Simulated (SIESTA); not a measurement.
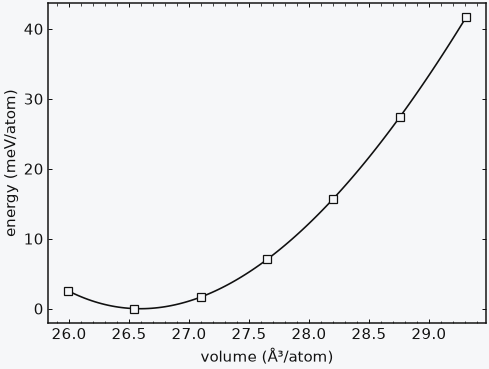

The picture above shows the energy against volume.

How it was computed, with SIESTA 5.4.2: DFT in numerical atomic orbitals with pseudopotentials, no spin polarisation; energies at scaled volumes of the given cell, shape and fractions fixed, counted from the fit's minimum, third-order Birch-Murnaghan fit. Level: LDA.

### For which of these solids was it computed?
A. PbSe, Fm-3m (No. 225)
B. Sn, I4_1/amd (No. 141)
C. MgS, Fm-3m (No. 225)

B, Sn: energy from 0.02 meV/atom to 41.65 meV/atom, V0 26.59 Å³/atom, B0 57.8 GPa. The others give: MgS, energy from 0.35 meV/atom to 20.25 meV/atom, V0 17.41 Å³/atom, B0 81.3 GPa; PbSe, energy from 0.27 meV/atom to 24.01 meV/atom, V0 28.3 Å³/atom, B0 56.8 GPa.

For MgS, limits of the calculation: mulliken charges mean little with such far-reaching orbitals.

For PbSe, limits of the calculation: mulliken charges mean little with such far-reaching orbitals; spin-orbit coupling left out, heavy elements.

For Sn, limits of the calculation: mulliken charges mean little with such far-reaching orbitals; the atomic fractions, and in a volume scan the shape, are frozen while scaling, which makes layered, chain and framework solids too stiff.

Cost: 3 timed runs behind this (LDA equation of state; inputs of 2 atoms) took 2.3 to 9.7 min of wall time each, on one thread of Arm Neoverse V1 or Arm Neoverse V2. The hosts were shared, so the times are rough.
